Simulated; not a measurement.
**Nb$_{2}$O$_{5}$: a changed input and its effect**

System: Nb$_{2}$O$_{5}$ (7 atoms in the cell).
Method of the first run: DFT, PBE, plane waves, PAW, no spin polarisation.

The structure comes from a database or a generator, so it may or may not be a known phase. Text and figures count atoms from 1; the logs count them from 0 in places.

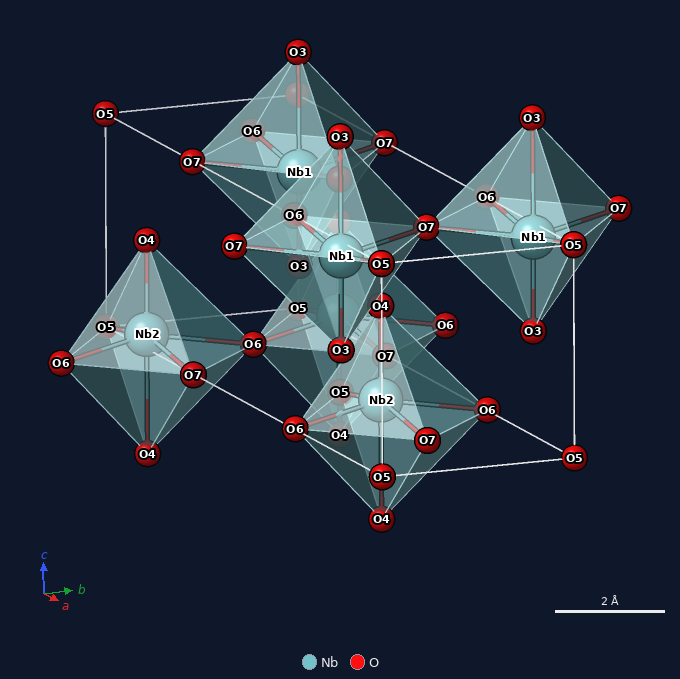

Fig. 1: The structure as given in the input (polyhedral view of the cell 2 times as large as that of the calculation, set on its symmetry axes, seen slightly off an axis; polyhedra are completed across the faces of the cell; atoms are numbered from 1 in the order of the input).

### Input file, the first run
```yaml
crystal:
  lattice:
    - [6.4885366805, -1.9221425082, 0.0011816311]
    - [6.4885366805, 1.9221425082, 0.0011816311]
    - [-0.0458785566, 0.0, 4.0254995414]
  atoms:
    - { symbol: Nb, position: [0.8538644022, 0.8538644022, 0.9328170221] }
    - { symbol: Nb, position: [0.1461355978, 0.1461355978, 0.0671829779] }
    - { symbol: O, position: [0.8523212701, 0.8523212701, 0.4909624931] }
    - { symbol: O, position: [0.1476787299, 0.1476787299, 0.5090375069] }
    - { symbol: O, position: [0.0, 0.0, 0.0] }
    - { symbol: O, position: [0.6846569368, 0.6846569368, 0.0037233117] }
    - { symbol: O, position: [0.3153430632, 0.3153430632, 0.9962766883] }
basis:
  ecutwfc: 420
  xc_grid: 1
kpoints:
  mp_grid: { grid: [8, 8, 8] }
hamiltonian:
  xc: pbe
scf:
  occupations: { method: gaussian, width: 0.02 }
output:
  forces: true
  eigenvalues: true
  stress: true
```

Command:
```bash
dft run input.yaml --threads 1 --pin off --max-ram 2560MiB --backend cpu --events-out ev --progress --plain --runs-dir out
```

Hardware: 1 thread of Intel Xeon (Sapphire Rapids), 128 GiB of memory available, shared host.

### Output, shortened to warnings, some set-up lines, iterations and results (the first run)
```
Basis set: ecut = 420 eV, 1977 PW (Γ)
Symmetry: 4 space group operations
k-points: 150 of 512
Initial density: superposition of atomic densities (neutral atoms: chi_scale 0, normalization atom), corrected by the library's trained network
[...]
SCF iter   1: F=—  HF=-11948.037401 eV  |F-HF|=—  |Δ(HF+E_count)|=         —  Δρ=4.09e-3  dr2=1.28e-2  ethr=1.77e-3  ⟨swp⟩=6.2  Hψ=21112  notcnv=0
SCF iter   2: F=—  HF=-11948.037648 eV  |F-HF|=—  |Δ(HF+E_count)|=   2.48e-4  Δρ=2.07e-3  dr2=2.60e-3  ethr=2.29e-5  ⟨swp⟩=2.1  Hψ=9976  notcnv=0  defer=191
SCF iter   3: F=—  HF=-11948.037857 eV  |F-HF|=—  |Δ(HF+E_count)|=   2.09e-4  Δρ=1.01e-3  dr2=5.55e-4  ethr=4.65e-6  ⟨swp⟩=2.0  Hψ=7821  notcnv=0  defer=41
SCF iter   4: F=—  HF=-11948.038213 eV  |F-HF|=—  |Δ(HF+E_count)|=   3.56e-4  Δρ=4.20e-4  dr2=1.39e-4  ethr=9.91e-7  ⟨swp⟩=2.8  Hψ=8845  notcnv=0  defer=41
SCF iter   5: F=—  HF=-11948.038275 eV  |F-HF|=—  |Δ(HF+E_count)|=   6.17e-5  Δρ=1.29e-4  dr2=1.54e-5  ethr=2.49e-7  ⟨swp⟩=2.0  Hψ=7588  notcnv=0  defer=41
SCF iter   6: F=—  HF=-11948.038286 eV  |F-HF|=—  |Δ(HF+E_count)|=   1.16e-5  Δρ=3.32e-5  dr2=1.50e-6  ethr=2.75e-8  ⟨swp⟩=2.3  Hψ=8022  notcnv=0  defer=41
SCF iter   7: F=—  HF=-11948.038288 eV  |F-HF|=—  |Δ(HF+E_count)|=   2.10e-6  Δρ=2.51e-5  dr2=5.51e-7  ethr=2.67e-9  ⟨swp⟩=2.0  Hψ=8053  notcnv=0  defer=41
SCF iter   8: F=-11948.038288 eV  HF=-11948.038288 eV  |F-HF|=4.10e-8  |Δ(HF+E_count)|=   5.36e-8  Δρ=6.35e-6  dr2=4.79e-8  ethr=1.79e-10  ⟨swp⟩=3.9  Hψ=20405  notcnv=0
SCF 1 converged in 8 iterations: F = -11948.038288 eV  dr2 = 4.79e-8
SCF converged after 8 iterations
Free energy (F): -11948.038288 eV
Harris-Foulkes:  -11948.038288 eV  (|F-HF|=4.10e-8)
Internal energy: -11948.038288 eV  (E = F + TS)
E sigma→0 (E₀):  -11948.038288 eV
Fermi energy:    7.190427 eV
--- Per-component energies (eV) ---
  E_band       = -496.628823
  E_kinetic    = 1659.352165
  E_local      = -4759.714446  (includes V_loc(G=0)·N_el)
  E_nonlocal   = 469.386307
  E_hartree    = 1708.818010
  E_xc         = -718.279986
  E_vxc        = -893.854939  (∫ρ·V_xc dr)
  E_paw        = -6933.741318  (= ΣΔE_a)
  E_vpaw       = -389.442539  (= ΣTr[D̂ρ^β])
  E_aug_tail   = 0.012223  (compensation charges beyond the density's cutoff)
  E_ewald      = -3373.871245
  E_smearing   = -0.000000  (= −TS)
  E_closure    = -0.000000  (closes the sum)
  Σ components = -11948.038288   (vs F -11948.038288, Δ=0.00e0)
--- Forces (eV/Å), atoms counted from 1 ---
  atom   1  Nb     0.00092893    -0.00000000     0.00088452
  atom   2  Nb    -0.00092893     0.00000000    -0.00088452
  atom   3  O     -0.00050438     0.00000000     0.00184007
  atom   4  O      0.00050438    -0.00000000    -0.00184007
  atom   5  O      0.00000000     0.00000000    -0.00000000
  atom   6  O     -0.00124618     0.00000000     0.00081526
  atom   7  O      0.00124618    -0.00000000    -0.00081526
  max |Σ_I F_I| component: 0.00e0 eV/Å
--- Stress (GPa, compression-positive) ---
       -0.016404       0.000000       0.001279
        0.000000       0.006429      -0.000000
        0.001278      -0.000000       0.024850
  P = ⅓ Tr σ = 0.0050 GPa (0.050 kbar)
```

The input of the second run differs as follows (lines with − go, lines with + come):
```diff
-  xc_grid: 1
+magnetization:
+  spin_polarized: true
```

How does the second run compare with the first run?

With the same functional and potentials, the second run lies 0.09 meV per atom higher (other lines of the input change too). With spin allowed, the absolute moment of the cell comes to 0.00 μB. No starting moments were typed, and not all magnetic orders were tried. The SCF takes 16 iterations against 8. On the same kind of shared host the second run took about 2.7 times as long. The two runs start from different initial densities, which also moves the count.

### Output, shortened to warnings, some set-up lines, iterations and results (the second run)
```
Basis set: ecut = 420 eV, 1977 PW (Γ), exchange–correlation on 96×96×54 points (8 copies of the dense FFT grid, shifted against one another)
Symmetry: 4 space group operations
k-points: 150 of 512
Initial density: superposition of atomic densities (chi_scale 0.1, normalization cell, long waves kept (reshape's long-wave potential 0.04 eV rms))
[...]
SCF iter   1: F=—  HF=-11949.964241 eV  |F-HF|=—  |Δ(HF+E_count)|=         —  Δρ=4.79e-2 (↑4.79e-2 ↓4.79e-2)  dr2=9.66e0  dr2_m=0.00e0  M=0.000 μB ∫|m|=0.000 μB  β_m=0.30  …
SCF iter   2: F=—  HF=-11948.177871 eV  |F-HF|=—  |Δ(HF+E_count)|=    1.79e0  Δρ=2.26e-2 (↑2.26e-2 ↓2.26e-2)  dr2=1.43e0  dr2_m=0.00e0  M=0.000 μB ∫|m|=0.000 μB  β_m=0.37  …
SCF iter   3: F=—  HF=-11947.448276 eV  |F-HF|=—  |Δ(HF+E_count)|=   7.30e-1  Δρ=1.58e-2 (↑1.37e-2 ↓1.58e-2)  dr2=4.11e-1  dr2_m=2.06e-2  M=0.409 μB ∫|m|=0.409 μB  …
SCF iter   4: F=—  HF=-11948.017140 eV  |F-HF|=—  |Δ(HF+E_count)|=         —  Δρ=1.45e-2 (↑1.45e-2 ↓1.36e-2)  dr2=3.70e-1  dr2_m=1.74e-2  M=0.000 μB ∫|m|=0.043 μB  β_m=0.37  …
SCF iter   5: F=—  HF=-11948.020098 eV  |F-HF|=—  |Δ(HF+E_count)|=         —  Δρ=9.04e-3 (↑9.04e-3 ↓9.04e-3)  dr2=1.86e-1  dr2_m=0.00e0  M=0.000 μB ∫|m|=0.000 μB  β_m=0.37  …
[... 7 lines ...]
SCF iter  13: F=-11948.037682 eV  HF=-11948.037682 eV  |F-HF|=9.55e-10  |Δ(HF+E_count)|=   3.87e-7  Δρ=2.85e-6 (↑2.85e-6 ↓2.85e-6)  dr2=3.27e-8  dr2_m=0.00e0  M=0.000 μB …
SCF iter  14: F=-11948.037682 eV  HF=-11948.037682 eV  |F-HF|=2.11e-8  |Δ(HF+E_count)|=   2.18e-8  Δρ=2.95e-6 (↑2.95e-6 ↓2.95e-6)  dr2=2.90e-8  dr2_m=0.00e0  M=0.000 μB …
SCF iter  15: F=-11948.037681 eV  HF=-11948.037682 eV  |F-HF|=3.52e-7  |Δ(HF+E_count)|=   7.09e-8  Δρ=9.40e-6 (↑9.40e-6 ↓9.40e-6)  dr2=3.81e-7  dr2_m=0.00e0  M=0.000 μB …
SCF iter  16: F=-11948.037682 eV  HF=-11948.037682 eV  |F-HF|=1.06e-9  |Δ(HF+E_count)|=   7.23e-8  Δρ=5.17e-7 (↑5.17e-7 ↓5.17e-7)  dr2=1.17e-9  dr2_m=0.00e0  M=0.000 μB …
SCF 1 converged in 16 iterations: F = -11948.037682 eV  dr2 = 1.17e-9
SCF converged after 16 iterations
an eigenvalue changed by more than its tolerance at an iteration that met the thresholds in force, so the SCF went on 2 times, its first undamped step at iteration 14: the last check found none over its tolerance
Magnetization: 0.0000 μB (28.0000 up, 28.0000 down)
Absolute magnetization: 0.0000 μB (∫|ρ↑−ρ↓|)
Spin contamination: 0.0000 ħ² per cell (⟨S²⟩ above its minimum at these occupations)
Per-site moments (μB) at R_I (Å): [(0.0, 0.7337091579406961), (0.0, 0.7337091579406961), (0.0, 0.7337091579406961), (0.0, 0.7337091579406961), (0.0, 0.7889461636678667), (0.0, 0.826304230078899), (0.0, 0.8263042300788991)]
Free energy (F): -11948.037682 eV
Harris-Foulkes:  -11948.037682 eV  (|F-HF|=1.06e-9)
Internal energy: -11948.037682 eV  (E = F + TS)
E sigma→0 (E₀):  -11948.037682 eV
Fermi energy:    7.190468 eV
--- Per-component energies (eV) ---
  E_band       = -496.626975
  E_kinetic    = 1659.350156
  E_local      = -4759.709642  (includes V_loc(G=0)·N_el)
  E_nonlocal   = 469.385790
  E_hartree    = 1708.815007
  E_xc         = -718.279115
  E_vxc        = -893.854617  (∫ρ·V_xc dr)
  E_paw        = -6933.740856  (= ΣΔE_a)
  E_vpaw       = -389.441875  (= ΣTr[D̂ρ^β])
  E_aug_tail   = 0.012223  (compensation charges beyond the density's cutoff)
  E_ewald      = -3373.871245
  E_smearing   = -0.000000  (= −TS)
  E_closure    = 0.000000  (closes the sum)
  Σ components = -11948.037682   (vs F -11948.037682, Δ=0.00e0)
--- Forces (eV/Å), atoms counted from 1 ---
  atom   1  Nb     0.00157075    -0.00000000    -0.00073946
  atom   2  Nb    -0.00157075     0.00000000     0.00073946
  atom   3  O     -0.00037096     0.00000000     0.00085053
  atom   4  O      0.00037096    -0.00000000    -0.00085053
  atom   5  O      0.00000000     0.00000000     0.00000000
  atom   6  O     -0.00134968     0.00000000     0.00102871
  atom   7  O      0.00134968    -0.00000000    -0.00102871
  max |Σ_I F_I| component: 2.17e-19 eV/Å
--- Stress (GPa, compression-positive) ---
       -0.018969       0.000000       0.001409
        0.000000       0.006157      -0.000000
        0.001409      -0.000000       0.024150
  P = ⅓ Tr σ = 0.0038 GPa (0.038 kbar)
```

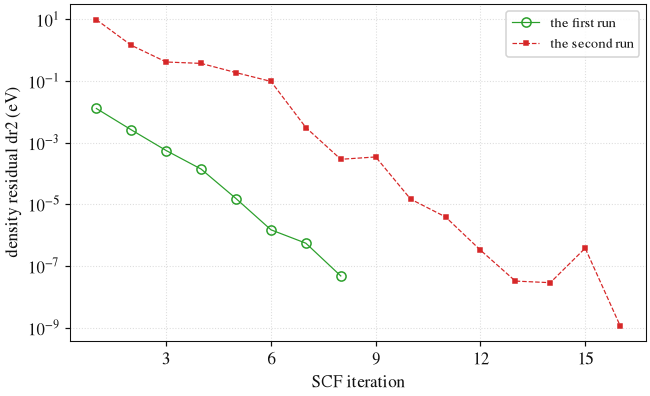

Fig. 2: Convergence of the two runs: density residual dr2 against the SCF iteration. The first run takes 8 iterations in all, and the second run takes 16.

### The two runs side by side

```tsv
quantity	the first run	the second run
outcome	converged	converged
free energy per atom (eV)	−1706.8626	−1706.8625
gap on the mesh (eV)	2.34	2.34
pressure (GPa)	0.00	0.00
largest force (eV/Å)	0.002	0.002
SCF iterations	8	16
irreducible k-points	150	150
plane waves at Γ	1977	1977
net moment of the cell (μB)	–	0.00
absolute moment of the cell (μB)	–	0.00
wall time (shared host)	20 s	56 s
```

For the second run: Warnings: spin is on but no starting moments are given.
